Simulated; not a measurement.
The calculation's input:

```
crystal:
  lattice:
    - [0.0, 8.2444665125, 0.0]
    - [-8.2444665125, 0.0, 0.0]
    - [4.1222332562, -4.1222332562, 7.0105785868]
  atoms:
    - { symbol: La, position: [0.1138139557, 0.3638139557, 0.2276279114] }
    - { symbol: La, position: [0.6138139557, 0.3638139557, 0.2276279114] }
    - { symbol: La, position: [0.1138139557, 0.8638139557, 0.2276279114] }
    - { symbol: La, position: [0.6138139557, 0.8638139557, 0.2276279114] }
    - { symbol: La, position: [0.6361860443, 0.3861860443, 0.7723720886] }
    - { symbol: La, position: [0.1361860443, 0.3861860443, 0.7723720886] }
    - { symbol: La, position: [0.6361860443, 0.8861860443, 0.7723720886] }
    - { symbol: La, position: [0.1361860443, 0.8861860443, 0.7723720886] }
    - { symbol: S, position: [0.328304013, 0.578304013, 0.656608026] }
    - { symbol: S, position: [0.828304013, 0.578304013, 0.656608026] }
    - { symbol: S, position: [0.328304013, 0.078304013, 0.656608026] }
    - { symbol: S, position: [0.828304013, 0.078304013, 0.656608026] }
    - { symbol: S, position: [0.421695987, 0.171695987, 0.343391974] }
    - { symbol: S, position: [0.921695987, 0.171695987, 0.343391974] }
    - { symbol: S, position: [0.421695987, 0.671695987, 0.343391974] }
    - { symbol: S, position: [0.921695987, 0.671695987, 0.343391974] }
    - { symbol: F, position: [0.0, 0.0, 0.0] }
    - { symbol: F, position: [0.5, 0.0, 0.0] }
    - { symbol: F, position: [0.0, 0.5, 0.0] }
    - { symbol: F, position: [0.5, 0.5, 0.0] }
    - { symbol: F, position: [0.75, 0.75, 0.0] }
    - { symbol: F, position: [0.25, 0.75, 0.0] }
    - { symbol: F, position: [0.75, 0.25, 0.0] }
    - { symbol: F, position: [0.25, 0.25, 0.0] }
basis:
  ecutwfc: 420
  xc_grid: 2
kpoints:
  mp_grid: { grid: [2, 2, 2], shift: [0.0, 0.0, 0.0] }
hamiltonian:
  xc: pbe
  hubbard: { sites: [{ species: S, l: p, u_eff: 7.0 }] }
scf:
  occupations: { method: gaussian, width: 0.02 }
output:
  forces: true
  stress: true
  eigenvalues: true
  write_density: true
  write_potential: true
  elf: true
  volumetric_format: npy
```

Launched as:

```sh
dft run input.yaml --threads 8 --pin off --max-ram 14336MiB --backend cpu --events-out ev --progress --plain --runs-dir out
```

Space group P4/nmm; Hubbard U of 7 eV on S p only.

Theory: DFT PBE+U, scalar-relativistic, plane waves, PAW.

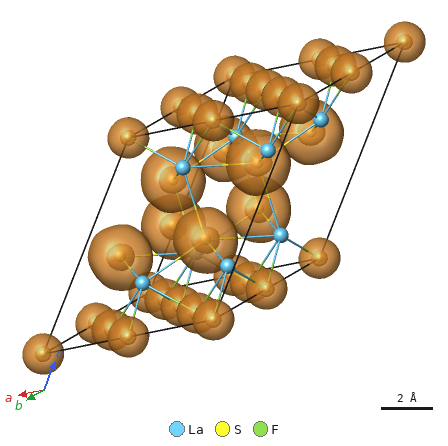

LaSF. Isosurface of the ELF at 0.7 (orange), seen at an oblique angle. Core shells and regions of very low density are left out. Sticks mark near contacts.

In a PAW calculation such maps are meaningful between the atoms, not at the nuclei.

**Where are the electrons localised?**

At this value the surface marks out eight regions wrapped around F (the valence shell of each) and eight regions wrapped around S (the valence shell of each), counted in one cell of 24 atoms. Regions shared between cells count once.

Values along some short contacts:
La–F (2.61 Å): the ELF is about 0.15 at the midpoint (a largely ionic contact). La–S (3.01 Å): the ELF peaks at about 0.90 in the valence shell of S, 0.9 Å from its nucleus, and drops to about 0.15 between the two atoms (a largely ionic contact).

Time and hardware: the PBE+U single point behind this (24 atoms in its input) took 5.8 s (wall time) on 8 threads of Arm Neoverse V2, with a peak memory of 1.7 GiB. The host was shared, so the time is rough. The program was a development build.
